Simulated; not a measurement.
A structure file:

```
CELL_PARAMETERS angstrom
3.05300 0.00000 0.00000
0.00000 3.05300 0.00000
0.00000 0.00000 3.38900
ATOMIC_POSITIONS crystal
Ta 0.50000 0.50000 0.50000
Ru 0.00000 0.00000 0.00000
```

Question: What crystal do these data define?

Answer: It has the composition TaRu. The symmetry is that of P4/mmm (No. 123), on a primitive tetragonal lattice. The cell comprises 1 formula unit: 1 Ta, 1 Ru. Each Ta has eight Ru and four Ta (2.74 Å to Ru, 3.05 Å to Ta). Each Ru atom is coordinated by eight Ta and four Ru (2.74 Å to Ta, 3.05 Å to Ru). Some metal-metal contacts may not be counted. The bonds build a three-dimensional framework.

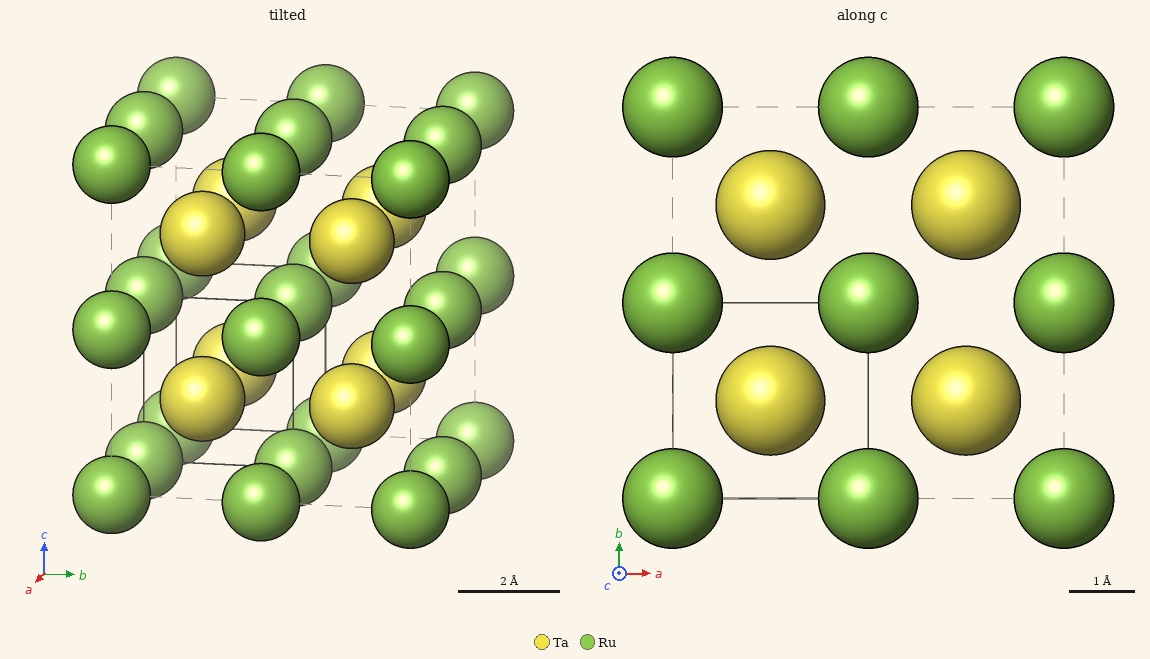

The image is a spheres-only drawing of a crystal, viewed slightly off an axis and along the c axis. The solid box is one conventional unit cell, and 2×2×2 cells are shown. Colours: tantalum yellow, ruthenium green.

The starting point was a structure as deposited in the Crystallography Open Database. Earlier steps of the study may have refined or changed the cell and positions. It went into a calculation with the program.

At this level of theory the cell isn't at rest (stretched, at -11 GPa), so its distances can differ from those at equilibrium, the more so the softer the solid.

The LDA single point behind this (2 atoms in its input) took 21 s (wall time) on one thread (processor not recorded). Launch command: `dft run input.yaml --threads 1 --pin off --max-ram 1228MiB --backend cpu --events-out ev --progress --plain --runs-dir out`. The program was a development build.
